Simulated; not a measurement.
Consider this structure.

```yaml
crystal:
  lattice:
    - [3.26300, 0.00000, 0.00000]
    - [0.00000, 3.26300, 0.00000]
    - [0.00000, 0.00000, 3.32826]
  atoms:
    - { symbol: Zr, position: [0.50000, 0.50000, 0.50000] }
    - { symbol: Os, position: [0.00000, 0.00000, 0.00000] }
```

Say what kind of structure these coordinates give.

Answer. Formula: ZrOs. Strictly the space group is P4/mmm (No. 123, within 0.01 Å). It is a distorted form of a primitive cubic structure, space group Pm-3m (No. 221) within 0.25 Å: caesium chloride (CsCl, B2) type. Content of the cell: 1 Zr, 1 Os (Z = 1). Zr is linked to eight Os in a cubic arrangement at 2.84 Å. The neighbours of Os are eight Zr in a cubic arrangement at 2.84 Å. Some metal-metal contacts may not be counted. The bonds build a three-dimensional framework.

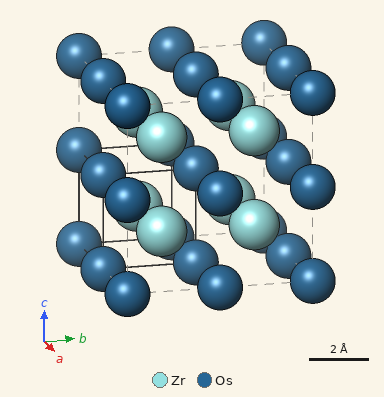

The crystal in a spheres-only representation, seen slightly off an axis. One unit cell is drawn solid; the view covers 2×2×2 cells.

Origin of the cell: a structure as deposited in the Crystallography Open Database. The cell was then strained or its atoms displaced on purpose. It was run through an electronic-structure code as a DFT input.

At this level of theory the cell isn't at rest (stretched, at -11 GPa), so its distances can differ from those at equilibrium, the more so the softer the solid.

Timing: the run behind this (2 atoms in its input) took 8.6 s (wall time) on one thread of Arm Neoverse V1, with a peak memory of 0.45 GiB. The command was `dft run input.yaml --threads 1 --pin off --max-ram 3072MiB --backend cpu --events-out ev --progress --plain --runs-dir out`. The host was shared, and the program was a development build.
